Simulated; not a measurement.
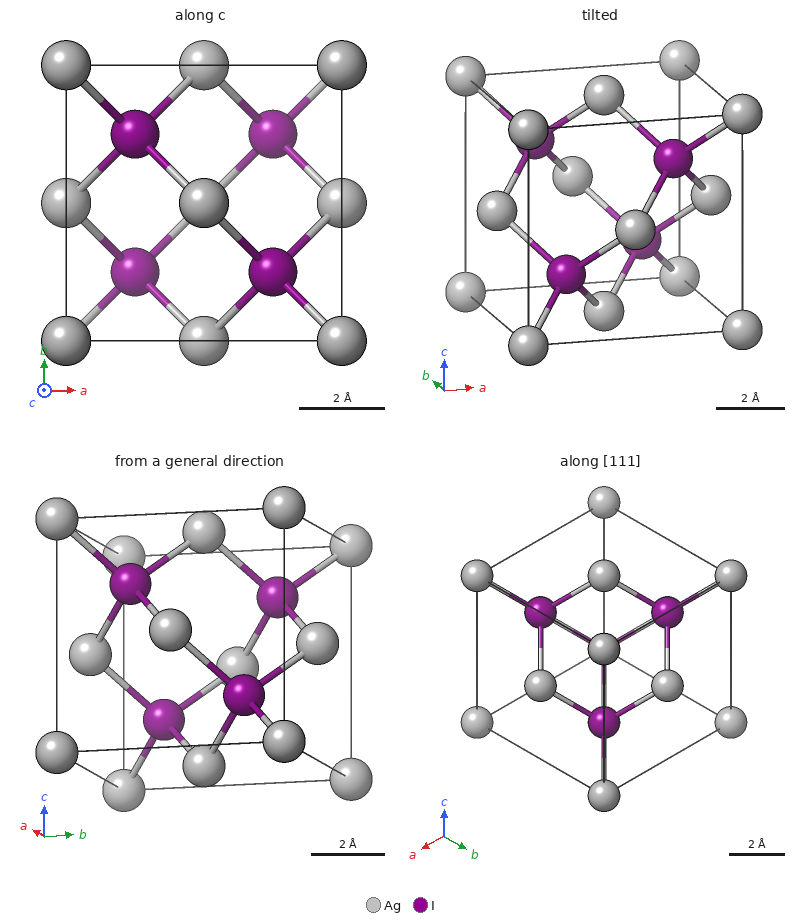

View along the c axis, slightly off an axis, from a general direction and along [111], drawn as a ball-and-stick model. The conventional unit cell is outlined; an atom on or near a face, edge or corner is repeated at each equivalent position.

Cell: a = 6.56 Å, b = 6.56 Å, c = 6.56 Å, α = 90.00°, β = 90.00°, γ = 90.00°.

Connected in the drawing: Ag–I up to 3.58 Å (cut-off distances).

> Formula?

AgI. The cell holds 4 Ag, 4 I, counting shared atoms by their share.

> State the lattice type.

Face-centred cubic.

> State the space group and its number.

F-43m (No. 216), with Ag on 4a and I on 4c.

> Give the coordination environment of I.

Four Ag in a tetrahedral arrangement at about 2.8 Å.

> What extended units do the bonds make?

The bonds build a three-dimensional framework.

Starting structure: a structure listed in the Materials Project. Earlier steps of the study may have refined or changed the cell and positions. The program was used for an electronic-structure calculation on it.

Time and hardware: the PBE single point behind this (2 atoms in its input) needed 5.2 s on one thread (processor not recorded). Launch command: `dft run input.yaml --threads 1 --pin off --max-ram 1331MiB --backend cpu --events-out ev --progress --plain --runs-dir out`. The program was a development build.
